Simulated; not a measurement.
CsSnBr$_{3}$

Input file:

```
crystal:
  lattice:
    - [5.7445117933, 0.0, 0.0]
    - [0.0, 5.7445117933, 0.0]
    - [0.0, 0.0, 5.7445117933]
  atoms:
    - { symbol: Cs, position: [0.0, 0.0, 0.0] }
    - { symbol: Sn, position: [0.5, 0.5, 0.5] }
    - { symbol: Br, position: [0.5, 0.0, 0.5] }
    - { symbol: Br, position: [0.5, 0.5, 0.0] }
    - { symbol: Br, position: [0.0, 0.5, 0.5] }
basis:
  ecutwfc: 420
kpoints:
  mp_grid: { grid: [6, 6, 6] }
hamiltonian:
  xc: pbesol
scf:
  occupations: { method: gaussian, width: 0.01 }
output:
  forces: true
  stress: true
  eigenvalues: true
  write_density: true
  write_potential: true
  elf: true
  volumetric_format: npy
relax:
  adjacent_minimum: "off"
  f_tol: 0.008
  max_steps: 50
  cell: { stress_tol: 0.08, p_target: 1.0 }
```

Run with:

```sh
dft run input.yaml --threads 1 --pin off --max-ram 2560MiB --backend cpu --events-out ev --progress --plain --runs-dir out
```

Below, planes, directions and counts refer to the conventional cell (a = 5.69 Å, b = 5.69 Å, c = 5.69 Å, α = 90.00°, β = 90.00°, γ = 90.00°).

The fields are those of the relaxed geometry.

Space group Pm-3m; a cell that goes back to a database of computed crystals (as listed there, or changed since), not necessarily the ambient phase.

These are results of an electronic-structure code, DFT PBEsol, scalar-relativistic, plane waves, PAW, not measurements.

Core electrons are frozen (PAW), and the valence fields are smoothed inside the atomic spheres.

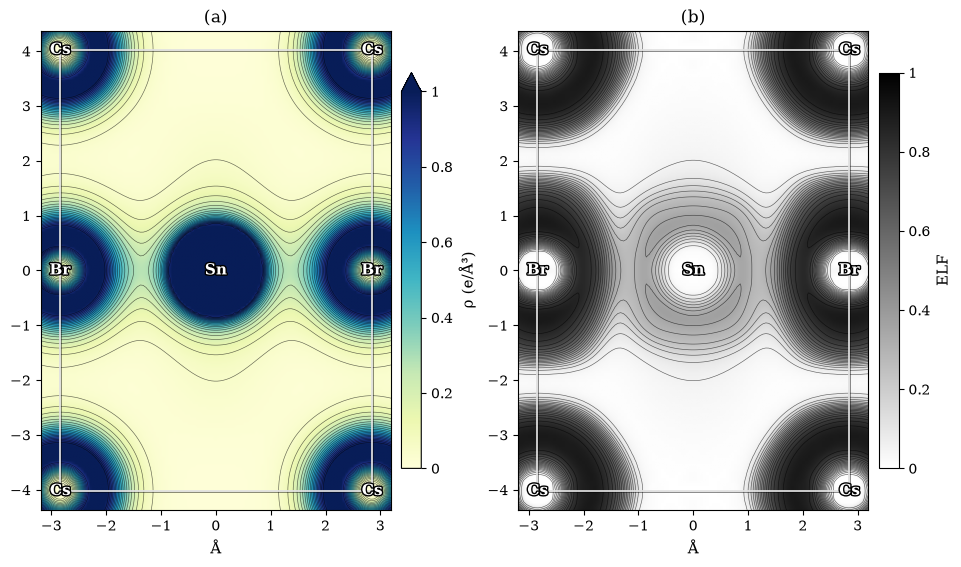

Figure 1. (a) valence charge density (pseudo); (b) ELF on the (11̄0) plane of the conventional cell.

Read the bonding off the picture.

Answer.
- The plane passes through Cs, Sn and Br nuclei.
- Sn–Br (2.84 Å): the density is about 0.28 e/Å³ at the midpoint; the ELF is about 0.35 at the midpoint.
- Cs–Br (4.02 Å): the density is about 0.03 e/Å³ at the midpoint; the ELF is about 0 at the midpoint; no localised pair shows between them.
- Between the atoms the lowest density in this plane is 0.006 e/Å³.
- The features right at Cs lie inside the PAW spheres, where the map follows smoothed inner orbitals and isn't to be read closely.

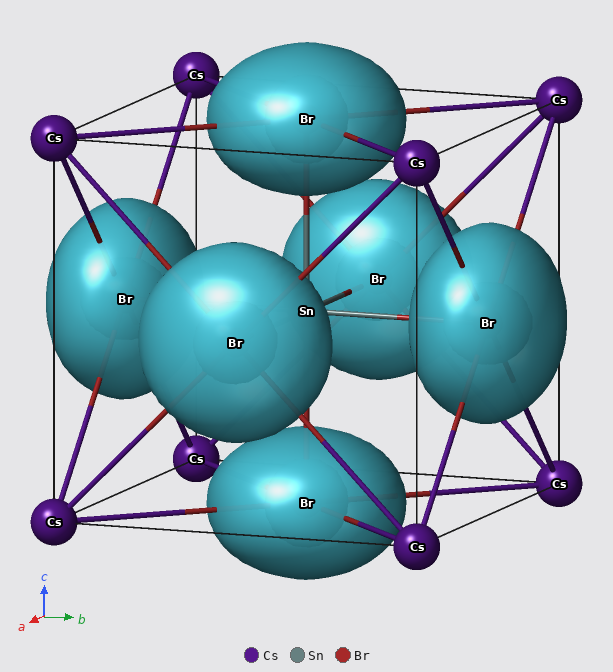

Figure 2. Isosurface of the electron localisation function at 0.7 (cyan), seen slightly off an axis. Core shells and regions of very low density are left out. Sticks mark near contacts.

What do the ELF domains correspond to?

Answer. The surface consists of three regions wrapped around Br (the valence shell of each), counted in one cell of 5 atoms. Regions shared between cells count once.

Does the calculation give a band gap?

Answer. It is gapless in this calculation (a metal or semimetal).

The run behind this (5 atoms in its input) took 43 s (wall time) on one thread of Intel Xeon Platinum 8259CL (Skylake/Cascade Lake), with a peak memory of 0.52 GiB. The host was shared, so the time is rough. The program was a development build.
